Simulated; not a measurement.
# Calculations on MnHg

## 1. Relaxation

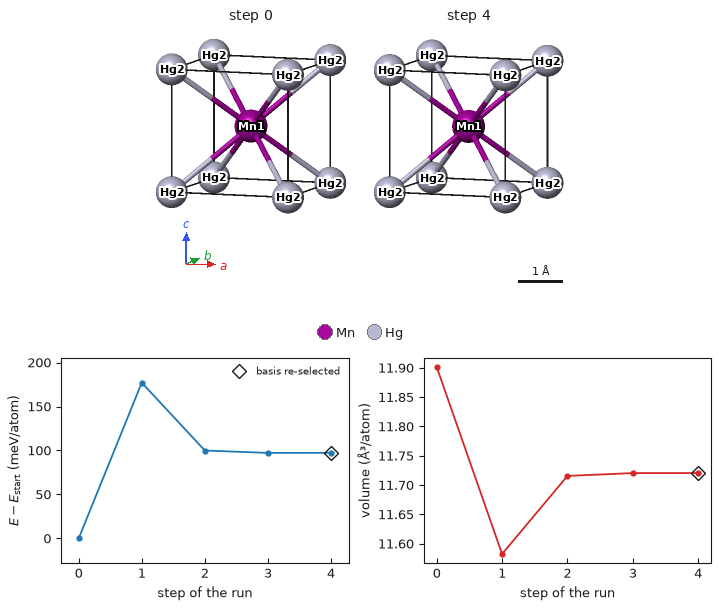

First and last geometry of a relaxation of solid MnHg (set up in Pm-3m), with the history of the run. Style: ball-and-stick. Shown: the cell of the calculation, slightly off an axis.

Case: relaxed at 90 GPa.

Computed with DFT PBEsol, scalar-relativistic, plane waves, PAW. Settings: plane-wave cutoff 420 eV; k-point mesh 14 × 14 × 14; occupations gaussian; smearing width 0.1 eV; target pressure 90 GPa; collinear spin; cell and atoms relaxed; force threshold 0.008 eV/Å; at most 50 steps.

**Read the history and describe the run.**

It converged. Over 3 accepted moves (4 points after the start) the energy rises by 97.3 meV per atom. With the target pressure of 90 GPa, the enthalpy E + pV changes by −4.2 meV per atom. All forces vanish by symmetry, so only the cell relaxes. The pressure goes from 82.51 to 89.99 GPa. The SCF was repeated once at an unchanged geometry on a basis and grid sized afresh for the cell, which shifted the energy by 0.1 meV per atom at most. No atom moves by more than 0.005 Å relative to the cell. Cell: a = b = c 2.877 → 2.862 Å (−0.5 %). Volume −1.5 %. Among the contacts that change: Mn1–Hg2 2.491 → 2.479 Å. The space group stays Pm-3m (No. 221).

## 2. Relaxation

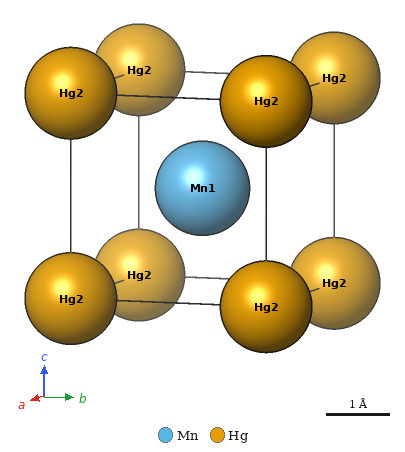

Crystalline MnHg (set up in Pm-3m), before the relaxation. The picture is a spheres-only view of the cell of the calculation, seen slightly off an axis.

Level of theory: DFT PBEsol, scalar-relativistic, plane waves, PAW.

Input
```yaml
crystal:
  lattice:
    - [3.315, 0.0, 0.0]
    - [0.0, 3.315, 0.0]
    - [0.0, 0.0, 3.315]
  atoms:
    - { symbol: Mn, position: [0.5, 0.5, 0.5], spin: 4.23 }
    - { symbol: Hg, position: [0.0, 0.0, 0.0] }
basis:
  ecutwfc: 420
kpoints:
  mp_grid: { grid: [12, 12, 12] }
hamiltonian:
  xc: pbesol
scf:
  occupations: { method: gaussian, width: 0.1 }
output:
  forces: true
  stress: true
  eigenvalues: true
  populations: true
magnetization:
  spin_polarized: true
relax:
  adjacent_minimum: "off"
  f_tol: 0.005
  max_steps: 80
  cell: { stress_tol: 0.05 }
```

### What does the optimiser find from here?

The atoms keep their places relative to the cell (all moves are under 0.005 Å). The volume changes by −6.7 %, with a = b = c 3.315 → 3.239 Å (−2.3 %). Among the contacts that change: Mn1–Hg2 2.871 → 2.805 Å. The space group stays Pm-3m (No. 221). The energy falls by 19.9 meV per atom in 3 accepted moves (4 points after the start). All forces vanish by symmetry, so only the cell relaxes. The pressure goes from −4.84 to 0.03 GPa. At 1 point the geometry stayed and the basis and grid were re-selected for the new cell (energy shift of 0.4 meV per atom at most each time). The run took roughly 50 core-seconds on a shared host.

After the run, drawn alike:

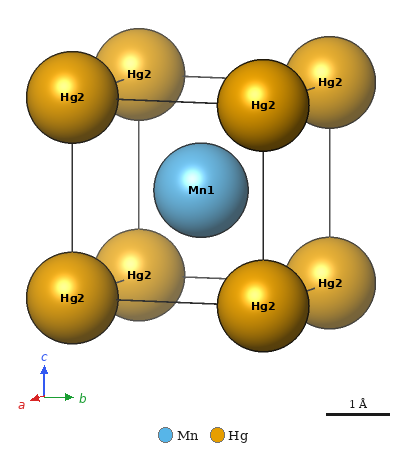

## 3. Series

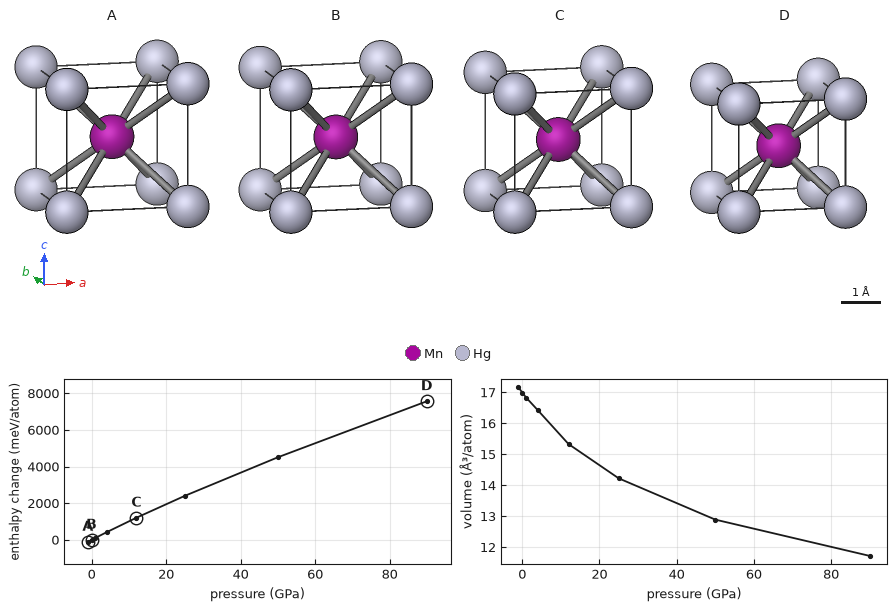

Members of a series of calculations on solid MnHg (set up in Pm-3m), marked on the first curve. The picture is a ball-and-stick view of the cell of the calculation, seen slightly off an axis.

Level of theory: DFT PBEsol, scalar-relativistic, plane waves, PAW. Set-up: plane-wave cutoff 420 eV; occupations gaussian; smearing width 0.1 eV; collinear spin. The k-mesh is chosen for each cell (12×12×12, 14×14×14).

### Describe the series.

The structure is relaxed at several pressures. A (pressure −1.0 GPa): enthalpy change −107 meV/atom, volume 17.17 Å³ per atom. B (pressure 0.0 GPa): enthalpy change 0.0 meV/atom, volume 17.00 Å³ per atom. C (pressure 12.0 GPa): enthalpy change 1208 meV/atom, volume 15.33 Å³ per atom. D (pressure 90.0 GPa): enthalpy change 7570 meV/atom, volume 11.72 Å³ per atom. The rest compares A with D. The drawn cell changes as follows: a = b = c 3.250 → 2.862 Å (−12.0 %); the volume changes by −31.7 %. Near-neighbour distances before and after: Hg–Mn 2.815 → 2.479 Å.

Hardware used for the timed runs behind this: one thread of Arm Neoverse V1 (where recorded). Some machines were shared with other jobs. The program was a development build.
